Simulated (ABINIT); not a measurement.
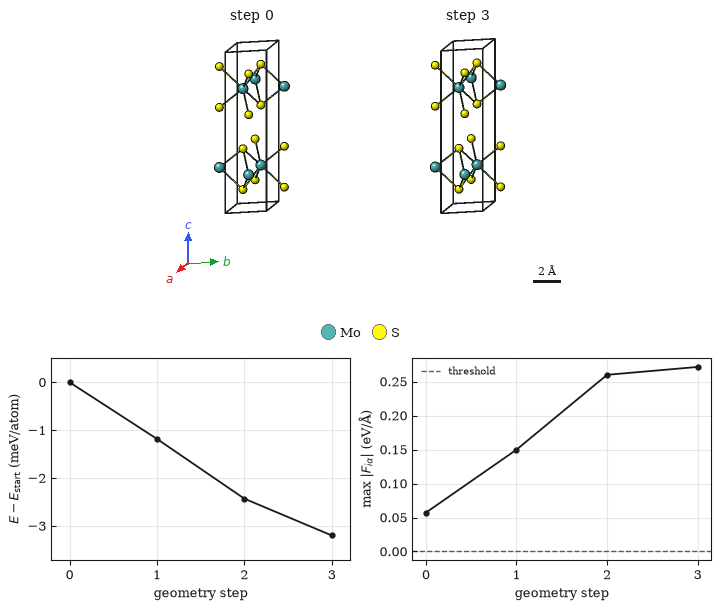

First and last geometry of a relaxation of solid MoS2 (set up in P6_3/mmc), with the history of the run. The picture is a ball-and-stick view of the cell of the calculation, seen slightly off an axis.

The run lets cell and atoms move.

All numbers below come from Kohn-Sham DFT of a periodic cell, PBE, PseudoDojo NC SR PBE v0.4.1 standard in ABINIT 10.8.3.

Input
```
# Pseudopotentials
pp_dirpath "./"
pseudos "Mo.upf, S.upf"

# Structure
acell 3*1.0 Angstrom
rprim
     3.1690000000     0.0000000000     0.0000000000
    -1.5845000000     2.7444345046     0.0000000000
     0.0000000000     0.0000000000    12.3240000000
ntypat 2
znucl 42 16
natom 6
typat 1 1 2 2 2 2
chkprim 0
chksymtnons 0
tolsym 1.0e-6
xred
            2/3            1/3            3/4
            1/3            2/3            1/4
            2/3            1/3   0.3770000000
            1/3            2/3   0.8770000000
            2/3            1/3   0.1230000000
            1/3            2/3   0.6230000000

# Plane-wave basis
ecut 40.0
ecutsm 0.5

# k points
kptopt 1
ngkpt 8 8 2
nshiftk 1
shiftk 0.0 0.0 0.0

# Exchange and correlation
ixc 11

# Bands and occupations
nband 32
occopt 3
tsmear 0.05 eV

# SCF cycle
nstep 80
tolvrs 1.0e-12

# Output
iomode 3
prteig 0
prtebands 0
prtwf 0
prtden 0

# Relaxation
ionmov 2
optcell 2
ntime 50
tolmxf 2.0e-5
dilatmx 1.08
```

Run as
```bash
abinit run.abi > log 2>&1
```

Read the history and describe the run.

The run was cut off at its time limit before the relaxation converged, so the last structure is only a point on the way. The energy falls by 3.2 meV per atom in 3 geometry steps. The largest force component goes from 0.057 to 0.27 eV/Å. Pressure: 2.06 GPa at the start and −0.60 GPa at the end. The largest moves relative to the cell, 0.010 Å, are those of S atoms. Mo stays in place. The drawn cell changes as follows: a = b 3.169 → 3.192 Å (+0.7 %), c 12.324 → 12.446 Å (+1.0 %); the volume changes by +2.5 %. Among the contacts that change: Mo–S 2.408 → 2.421 Å. The space group stays P6_3/mmc (No. 194).

Limits of the set-up: without a dispersion correction the spacing of layers or molecules that only dispersion holds together is unreliable.
